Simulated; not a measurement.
System: CdSe, space group F-43m (No. 216).

Starting cell:
```cif
data_structure
_symmetry_space_group_name_H-M 'P 1'
_symmetry_Int_Tables_number 1
_cell_length_a 4.3818
_cell_length_b 4.3818
_cell_length_c 4.3818
_cell_angle_alpha 60.000
_cell_angle_beta 60.000
_cell_angle_gamma 60.000
_cell_volume 59.49
loop_
_atom_site_label
_atom_site_type_symbol
_atom_site_fract_x
_atom_site_fract_y
_atom_site_fract_z
_atom_site_occupancy
Cd1 Cd 0.00000 0.00000 0.00000 1
Se1 Se 0.75000 0.75000 0.75000 1
```

Calculation: third-order Birch-Murnaghan fit to density functional energies at scaled volumes of the given relaxed cell, shape and atoms relaxed at each volume (as far as symmetry leaves them free); energies count from the fitted minimum; plane waves with PAW datasets, Γ-centred k mesh. Level: PBE, no spin polarisation.

- wave cutoff: 420 eV
- k mesh: 10×10×10
- occupations: Gaussian
- smearing width: 0.02 eV

What does the calculation give for the energy above the minimum, pressure and gap on the k mesh against volume? The volume takes the values 27.961, 28.853, 29.745, 30.638, 31.530 Å³/atom.

A third-order Birch–Murnaghan fit gives V0 = 29.73 Å³/atom, B0 = 44.8 GPa and B′ = 4.7. The energy above the minimum is 16.6 meV/atom at volume 27.961 Å³/atom and 13.6 meV/atom at 31.530 Å³/atom; the lowest computed point is at volume 29.745 Å³/atom (0.0 meV/atom), and no other minimum shows among the points. The pressure falls from 3.18 GPa at volume 27.961 Å³/atom to −2.29 GPa at 31.530 Å³/atom, and changes sign near 29.73 Å³/atom. The gap on the k mesh stays open and runs from 0.621 eV at volume 27.961 Å³/atom to 0.374 eV at 31.530 Å³/atom.

```tsv
volume (Å³/atom)	energy above the minimum (meV/atom)	pressure (GPa)	gap on the k mesh (eV)
27.961	16.6	3.18	0.621
28.853	3.8	1.44	0.557
29.745	0.0	-0.02	0.494
30.638	3.6	-1.25	0.433
31.530	13.6	-2.29	0.374
```

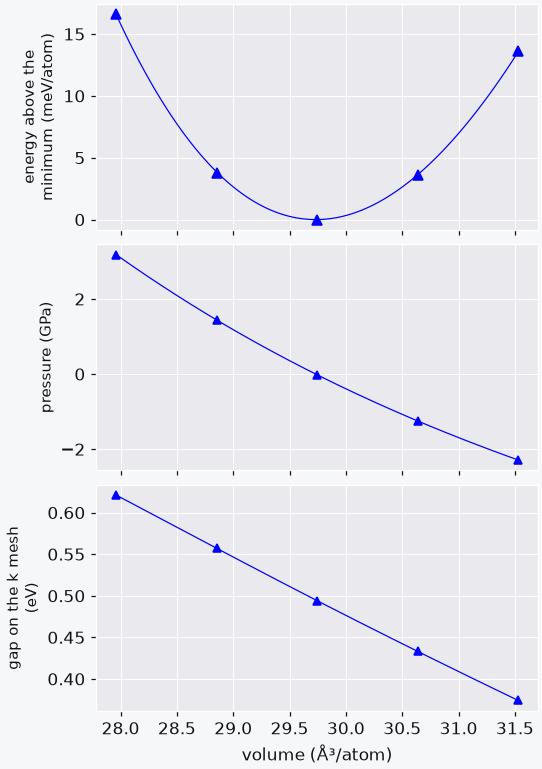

Note: a crossing between the sampled k points may be missed.

Wall times with 2 atoms in the input, where recorded: PBE single point (4 runs), 3.7 to 4.9 s each on one thread of Arm Neoverse V2; PBE cell relaxation, 14 s on 2 threads of Arm Neoverse V1. Launch command of the longest: `dft run input.yaml --threads 2 --pin off --max-ram 5120MiB --backend cpu --events-out ev --progress --plain --runs-dir out`. This isn't a like-for-like benchmark. The hosts were shared, and the program was a development build.
